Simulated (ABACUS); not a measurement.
## Geometry relaxation, with input and output: W (part 2 of 3)

Continued. System: W (Im-3m, 1 atom in the cell). Method: Kohn-Sham DFT of a periodic cell, PBE, PseudoDojo NC SR 0.4.1 PBE standard, no spin polarisation (ABACUS 3.10.1); cutoff 1360.57 eV, 11×11×11 k-mesh, fermi-dirac of 0.05 eV. The structure derives from an entry of the Crystallography Open Database.

Geometry of the input (Å; fractional positions):
```
-1.5823  1.5823  1.5823
1.5823  -1.5823  1.5823
1.5823  1.5823  -1.5823
W  0.0000  0.0000  0.0000
```

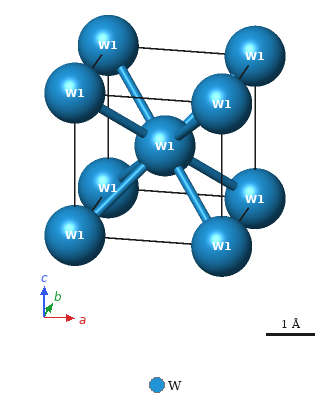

Fig. 1: The input geometry (ball-and-stick view of the cell 2 times as large as that of the calculation, set on its symmetry axes, seen at an oblique angle; atoms are numbered from 1 in the order of the input).

Output, continued:
```
----------------------------------------------------------
 E_KohnSham     -151.7003166449      -2063.9886947751
 E_Harris       -151.7200289987      -2064.2568951078
 E_Fermi        1.6590511599         22.5725490481
----------------------------------------------------------

 LCAO ALGORITHM --------------- ION=   1  ELEC=   4--------------------------------

 Density error is 9.11352111505e-05
----------------------------------------------------------
     Energy           Rydberg                 eV
----------------------------------------------------------
 E_KohnSham     -151.7003179264      -2063.9887122105
 E_Harris       -151.6994294678      -2063.9766241112
 E_Fermi        1.6585206919         22.5653316610
----------------------------------------------------------

 LCAO ALGORITHM --------------- ION=   1  ELEC=   5--------------------------------

 Density error is 1.49186985864e-05
----------------------------------------------------------
     Energy           Rydberg                 eV
----------------------------------------------------------
 E_KohnSham     -151.7003179332      -2063.9887123032
 E_Harris       -151.7006772807      -2063.9936014762
 E_Fermi        1.6585581409         22.5658411801
----------------------------------------------------------

 LCAO ALGORITHM --------------- ION=   1  ELEC=   6--------------------------------

 Density error is 1.40102604052e-06
----------------------------------------------------------
     Energy           Rydberg                 eV
----------------------------------------------------------
 E_KohnSham     -151.7003179339      -2063.9887123124
 E_Harris       -151.7003423150      -2063.9890440340
 E_Fermi        1.6585495562         22.5657243795
----------------------------------------------------------

 LCAO ALGORITHM --------------- ION=   1  ELEC=   7--------------------------------

 Density error is 5.63132092389e-08
----------------------------------------------------------
     Energy           Rydberg                 eV
----------------------------------------------------------
 E_KohnSham     -151.7003179338      -2063.9887123110
 E_KS(sigma->0) -151.7000805730      -2063.9854828516
 E_Harris       -151.7003168907      -2063.9886981197
 E_band         -6.0864055517        -82.8097958419
 E_one_elec     -15.2848456482       -207.9609938661
 E_Hartree      16.0167173012        217.9186185521
 E_xc           -33.1604169795       -451.1706189777
 E_Ewald        -119.2712978857      -1622.7692591004
 E_entropy(-TS) -0.0004747216        -0.0064589188
 E_descf        0.0000000000         0.0000000000
 E_exx          0.0000000000         0.0000000000
 E_Fermi        1.6585488498         22.5657147691
----------------------------------------------------------

 charge density convergence is achieved
 final etot is -2063.9887123 eV
 EFERMI = 22.565714769 eV

 STATE ENERGY(eV) AND OCCUPATIONS    NSPIN == 1
[... levels at 56 further k points ...]

 correction force for each atom along direction 1 is -4.05909e-13
 correction force for each atom along direction 2 is -8.51480e-15
 correction force for each atom along direction 3 is 3.24387e-13
------------------------------------------------------------------------------------------
 TOTAL-FORCE (eV/Angstrom)
------------------------------------------------------------------------------------------
                        W1         0.0000000000         0.0000000000         0.0000000000
------------------------------------------------------------------------------------------

----------------------------------------------------------------
 TOTAL-STRESS (KBAR)
----------------------------------------------------------------
        70.8019532783        -0.0000000000        -0.0000000000
         0.0000000000        70.8019532783         0.0000000000
        -0.0000000000        -0.0000000000        70.8019532783
----------------------------------------------------------------
 TOTAL-PRESSURE: 70.801953 KBAR

 Largest gradient in force is 0.000000 eV/A.
 Threshold is 0.020000 eV/A.

 Largest gradient in stress is 70.801953 kbar.
 Threshold is 0.200000 kbar.

 Relaxation is not converged yet!
DIRECT COORDINATES
    atom                   x                   y                   z     mag                  vx                  vy                  vz
taud_W1            0.0000000000        0.0000000000        0.0000000000  0.0000        0.0000000000        0.0000000000        0.0000000000

                          Volume (Bohr^3) = 118.577278
                             Volume (A^3) = 17.571319

 Lattice vectors: (Cartesian coordinate: in unit of a_0)
            -1.637753           +1.637753           +1.637753
            +1.637753           -1.637753           +1.637753
            +1.637753           +1.637753           -1.637753
 Reciprocal vectors: (Cartesian coordinate: in unit of 2 pi/a_0)
            +0.000000           +0.305296           +0.305296
            +0.305296           +0.000000           +0.305296
            +0.305296           +0.305296           +0.000000

 -------------------------------------------
 STEP OF RELAXATION : 2
 -------------------------------------------

[... set-up of the moved cell ...]

 LCAO ALGORITHM --------------- ION=   2  ELEC=   1--------------------------------

 Density error is 0.005707108272
----------------------------------------------------------
     Energy           Rydberg                 eV
----------------------------------------------------------
 E_KohnSham     -151.6938539874      -2063.9007658085
 E_Harris       -151.8305834850      -2065.7610660605
 E_Fermi        1.4753033369         20.0725316598
----------------------------------------------------------

[... 4 further cycles ...]
 LCAO ALGORITHM --------------- ION=   2  ELEC=   6--------------------------------

 Density error is 0.000000032175
----------------------------------------------------------
     Energy           Rydberg                 eV
----------------------------------------------------------
 E_KohnSham     -151.6939584136      -2063.9021866006
 E_KS(sigma->0) -151.6937473860      -2063.8993154219
 E_Harris       -151.6939588764      -2063.9021928970
 E_band         -8.6236055062        -117.3301721880
 E_one_elec     -20.9047704953       -284.4239941182
 E_Hartree      17.4620065632        237.5827877723
 E_xc           -33.0145988784       -449.1866619304
 E_Ewald        -115.2361735478      -1567.8685759670
 E_entropy(-TS) -0.0004220553        -0.0057423573
 E_descf        0.0000000000         0.0000000000
 E_exx          0.0000000000         0.0000000000
 E_Fermi        1.4714425505         20.0200029662
----------------------------------------------------------

 charge density convergence is achieved
 final etot is -2063.90218660059 eV
 EFERMI = 20.02000296618 eV

 STATE ENERGY(eV) AND OCCUPATIONS    NSPIN == 1
[... levels at 56 further k points ...]

 correction force for each atom along direction 1 is 0.000000
 correction force for each atom along direction 2 is -0.000000
 correction force for each atom along direction 3 is -0.000000
------------------------------------------------------------------------------------------
 TOTAL-FORCE (eV/Angstrom)
------------------------------------------------------------------------------------------
                        W1         0.0000000000         0.0000000000         0.0000000000
------------------------------------------------------------------------------------------

----------------------------------------------------------------
 TOTAL-STRESS (KBAR)
----------------------------------------------------------------
      -207.0183127335        -0.0000000000         0.0000000000
         0.0000000000      -207.0183127335         0.0000000000
        -0.0000000000        -0.0000000000      -207.0183127335
----------------------------------------------------------------
 TOTAL-PRESSURE: -207.018313 KBAR

 Largest gradient in force is 0.000000 eV/A.
 Threshold is 0.020000 eV/A.

 Largest gradient in stress is 207.018313 kbar.
 Threshold is 0.200000 kbar.

 Relaxation is not converged yet!
DIRECT COORDINATES
    atom                   x                   y                   z     mag                  vx                  vy                  vz
taud_W1            0.0000000000        0.0000000000        0.0000000000  0.0000        0.0000000000        0.0000000000        0.0000000000

                          Volume (Bohr^3) = 109.461273
                             Volume (A^3) = 16.220468

 Lattice vectors: (Cartesian coordinate: in unit of a_0)
            -1.594660           +1.594660           +1.594660
            +1.594660           -1.594660           +1.594660
            +1.594660           +1.594660           -1.594660
 Reciprocal vectors: (Cartesian coordinate: in unit of 2 pi/a_0)
            +0.000000           +0.313547           +0.313547
            +0.313547           +0.000000           +0.313547
            +0.313547           +0.313547           +0.000000

 -------------------------------------------
 STEP OF RELAXATION : 3
 -------------------------------------------

[... set-up of the moved cell ...]

 LCAO ALGORITHM --------------- ION=   3  ELEC=   1--------------------------------

 Density error is 0.009969069189
----------------------------------------------------------
     Energy           Rydberg                 eV
----------------------------------------------------------
 E_KohnSham     -151.7005646927      -2063.9920696382
 E_Harris       -151.4704974505      -2060.8618442216
 E_Fermi        1.6086507837         21.8868167501
----------------------------------------------------------

[... 5 further cycles ...]
 LCAO ALGORITHM --------------- ION=   3  ELEC=   7--------------------------------

 Density error is 0.000000004980
----------------------------------------------------------
     Energy           Rydberg                 eV
----------------------------------------------------------
 E_KohnSham     -151.7008921818      -2063.9965253561
 E_KS(sigma->0) -151.7006607818      -2063.9933769978
 E_Harris       -151.7008922760      -2063.9965266377
 E_band         -6.6779706806        -90.8584523325
 E_one_elec     -16.5601659645       -225.3126169429
 E_Hartree      16.3357775224        222.2596555646
 E_xc           -33.1257970727       -450.6995909803
 E_Ewald        -118.3502438670      -1610.2376762810
 E_entropy(-TS) -0.0004628000        -0.0062967166
 E_descf        0.0000000000         0.0000000000
 E_exx          0.0000000000         0.0000000000
 E_Fermi        1.6146413840         21.9683230495
----------------------------------------------------------

 charge density convergence is achieved
 final etot is -2063.99652535612 eV
 EFERMI = 21.96832304950 eV

 STATE ENERGY(eV) AND OCCUPATIONS    NSPIN == 1
[... levels at 56 further k points ...]

 correction force for each atom along direction 1 is -0.000000
 correction force for each atom along direction 2 is -0.000000
 correction force for each atom along direction 3 is -0.000000
------------------------------------------------------------------------------------------
 TOTAL-FORCE (eV/Angstrom)
------------------------------------------------------------------------------------------
                        W1         0.0000000000         0.0000000000         0.0000000000
------------------------------------------------------------------------------------------

----------------------------------------------------------------
 TOTAL-STRESS (KBAR)
----------------------------------------------------------------
        -2.2892390855         0.0000000000         0.0000000000
         0.0000000000        -2.2892390855         0.0000000000
        -0.0000000000         0.0000000000        -2.2892390855
----------------------------------------------------------------
 TOTAL-PRESSURE: -2.289239 KBAR

 Largest gradient in force is 0.000000 eV/A.
 Threshold is 0.020000 eV/A.

 Largest gradient in stress is 2.289239 kbar.
 Threshold is 0.200000 kbar.

 Relaxation is not converged yet!
DIRECT COORDINATES
    atom                   x                   y                   z     mag                  vx                  vy                  vz
taud_W1            0.0000000000        0.0000000000        0.0000000000  0.0000        0.0000000000        0.0000000000        0.0000000000

                          Volume (Bohr^3) = 109.461273
                             Volume (A^3) = 16.220468
```

Command: `OMP_NUM_THREADS=1 mpirun -np 4 abacus > log`.
